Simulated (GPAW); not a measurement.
System: Al₂O₃ (space group R-3).

Computed with GPAW 26.7.0: PAW DFT in plane waves, on a grid or in atomic orbitals, no spin polarisation; energies at scaled volumes of the given cell, shape and fractions fixed, counted from the fit's minimum, third-order Birch-Murnaghan fit. All runs: no spin polarisation.

- k mesh: 5×5×5
- occupations: Fermi–Dirac
- smearing width: 0.05 eV
- wave cutoff: 800 eV

Settings that differ: PBEsol: potentials PAW-data-sets-made-by gpaw-setup-for-the-functional; LDA: potentials GPAW-PAW-data-sets-(gpaw-data-1.2.1).

Predict the pressure against volume, with one curve for each functional. The cases: PBEsol; LDA.

The fitted equilibrium volumes, smallest first, are LDA 8.850, PBEsol 9.101 Å³/atom. The fitted bulk moduli, smallest first, are PBEsol 227.5, LDA 243.6 GPa. For PBEsol, the pressure falls from 22.76 GPa at volume 8.3619 Å³/atom to −7.66 GPa at 9.4294 Å³/atom, and changes sign near 9.10 Å³/atom. For LDA, the pressure falls from 15.33 GPa at volume 8.3619 Å³/atom to −13.74 GPa at 9.4294 Å³/atom, and changes sign near 8.85 Å³/atom.

PBEsol:
| volume (Å³/atom) | pressure (GPa) |
| --- | --- |
| 8.3619 | 22.76 |
| 8.5398 | 16.33 |
| 8.7177 | 10.53 |
| 8.8956 | 5.28 |
| 9.0736 | 0.53 |
| 9.2515 | −3.77 |
| 9.4294 | −7.66 |

LDA:
| volume (Å³/atom) | pressure (GPa) |
| --- | --- |
| 8.3619 | 15.33 |
| 8.5398 | 9.16 |
| 8.7177 | 3.60 |
| 8.8956 | −1.42 |
| 9.0736 | −5.96 |
| 9.2515 | −10.04 |
| 9.4294 | −13.74 |

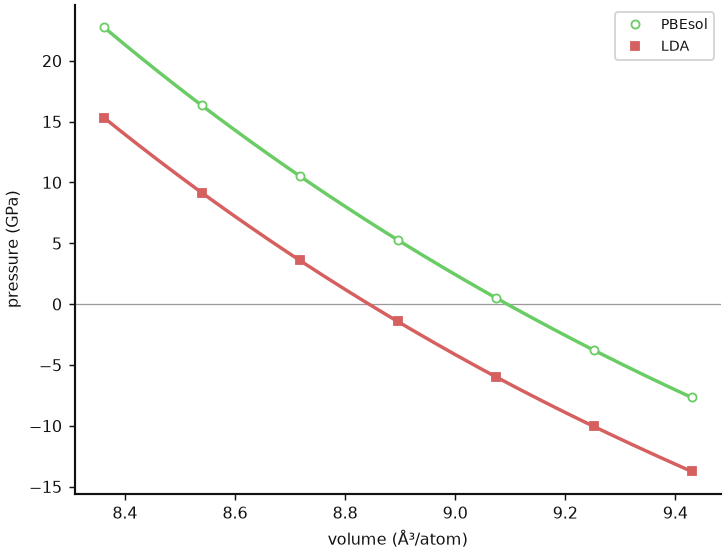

Caveats: the atomic fractions, and in a volume scan the shape, are frozen while scaling, which makes layered, chain and framework solids too stiff.

Wall-clock times with 10 atoms in the input: LDA equation of state, 18 min; PBEsol equation of state, 19 min. They ran on one thread of Intel Xeon at 2.7 GHz. The times give a sense of scale, and aren't a controlled comparison. The hosts were shared, so the times are rough.
